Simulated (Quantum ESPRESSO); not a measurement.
**A series of single points on BN**

System: BN (F-43m, 2 atoms in the cell).
Method: Kohn-Sham DFT of a periodic cell, SCAN, SG15 PBE 1.2, no spin polarisation (Quantum ESPRESSO 7.5).

The 7 runs differ only in the geometry, by an even scaling of the cell at fixed fractional positions. The structure derives from a Materials Project entry.

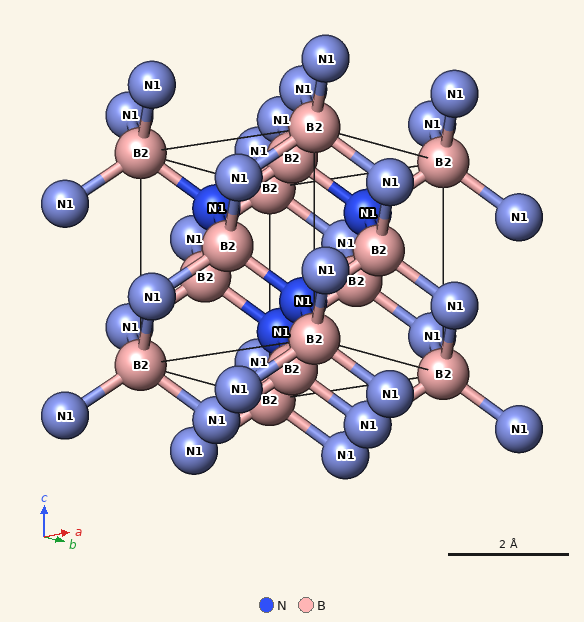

Figure 1. The structure of run 4 (ball-and-stick view of the cell 4 times as large as that of the calculation, set on its symmetry axes, seen at an oblique angle; neighbours outside the cell are drawn fainter; atoms are numbered from 1 in the order of the input).

## Input of run 4
```
&CONTROL
  calculation = 'scf'
  prefix = 'pwscf'
  outdir = './tmp'
  pseudo_dir = './pseudo'
  tprnfor = .true.
  tstress = .true.
  disk_io = 'nowf'
/
&SYSTEM
  ibrav = 0
  nat = 2
  ntyp = 2
  ecutwfc = 88
  nbnd = 9
  input_dft = 'scan'
  occupations = 'smearing'
  smearing = 'fd'
  degauss = 0.00367493
  nosym = .true.
  nr1 = 32
  nr2 = 32
  nr3 = 32
/
&ELECTRONS
  conv_thr = 1d-08
  electron_maxstep = 120
  mixing_beta = 0.5
/
ATOMIC_SPECIES
N     14.0070 N_ONCV_PBE-1.2.upf
B     10.8100 B_ONCV_PBE-1.2.upf
CELL_PARAMETERS angstrom
   0.0000000000    1.8130010000    1.8130010000
   1.8130010000    0.0000000000    1.8130010000
   1.8130010000    1.8130010000    0.0000000000
ATOMIC_POSITIONS crystal
N      0.2500000000    0.2500000000    0.2500000000
B      0.0000000000    0.0000000000    0.0000000000
K_POINTS automatic
10 10 10 0 0 0
```

Command:
```bash
OMP_NUM_THREADS=1 mpirun -n 2 pw.x -nk 2 -in pw.in > pw.out
```

Run 3 differs from it as follows:
```diff
-   0.0000000000    1.8130010000    1.8130010000
-   1.8130010000    0.0000000000    1.8130010000
-   1.8130010000    1.8130010000    0.0000000000
+   0.0000000000    1.8008328414    1.8008328414
+   1.8008328414    0.0000000000    1.8008328414
+   1.8008328414    1.8008328414    0.0000000000
```

## Results, with one run withheld

```csv
run,volume per atom (Å³),"free energy per atom, from the lowest run given (meV)",pressure (GPa),gap on the mesh (eV)
1,5.602,14.71,19.66,5.03
2,5.721,3.50,10.50,5.00
3,5.840,?,?,?
4,5.959,0.00,−5.43,4.94
5,6.078,6.61,−12.35,4.91
6,6.198,18.14,−18.67,4.88
7,6.317,34.16,−24.44,4.85
```

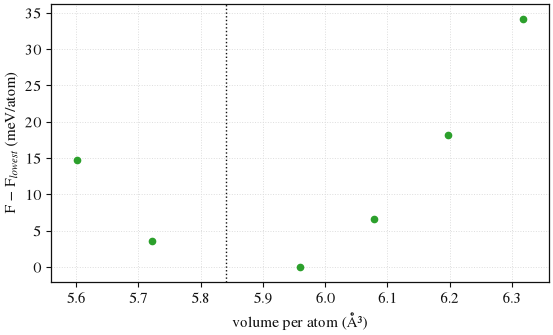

Figure 2. Free energy per atom of the runs given; the dotted line marks run 3.

Fit the runs given and predict run 3.

A cubic polynomial in V^(−2/3) (the Birch–Murnaghan form), fitted to the 6 runs given, misses them by at most 0.03 meV per atom. With x = V^(−2/3) − 0.30386 Å⁻², it reads F = 0.40048 − 1109 x + 1.6793e+05 x² − 98866 x³ (meV per atom). At run 3 it gives −1.20 meV per atom, and the run itself gives −1.21. The slope of the fit gives a pressure −dF/dV of 2.24 GPa there, and the run prints 2.17 GPa. The two needn't agree exactly: the fit is approximate, and the printed stress carries an error of its own. The fit has its minimum at 5.874 Å³ per atom, where V d²F/dV² gives 382 GPa: the bulk modulus at this level, since symmetry fixes the shape and the positions. The gap on the mesh goes, without turning, from 5.03 eV in run 1 to 4.85 eV in run 7; run 3 has 4.97 eV. These are gaps of this functional on this mesh, which can miss the band edges; they aren't the measured gap.

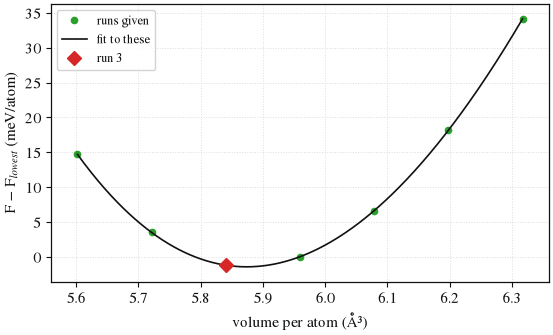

Figure 3. The fit and the withheld run.

## Some lines of the output (run 3)
```
[...]
     unit-cell volume          =      78.8219 (a.u.)^3
     number of k points=   504  Fermi-Dirac smearing, width (Ry)=  0.0037
     total energy              =     -25.69470912 Ry
     total energy              =     -25.73685773 Ry
     total energy              =     -25.73971105 Ry
     total energy              =     -25.73984963 Ry
     total energy              =     -25.73986302 Ry
     total energy              =     -25.73986486 Ry
     total energy              =     -25.73986493 Ry
     the Fermi energy is    13.4248 ev
!    total energy              =     -25.73986493 Ry
     The total energy is F=E-TS. E is the sum of the following terms:
     Computing stress (Cartesian axis) and pressure
          total   stress  (Ry/bohr**3)                   (kbar)     P=       21.66
```

Notes: Further notes kept with the run: potentials made for another functional. Notes on the run: SCF correction compared to forces is large. Points of doubt noted for this run: potentials made for another functional.

Time and hardware: 7 timed runs behind this (SCAN single point; inputs of 2 atoms) needed 88 to 93 s of wall time each (median 90 s), on 2 MPI ranks of Arm Neoverse V1. The hosts were shared, so the times are rough.
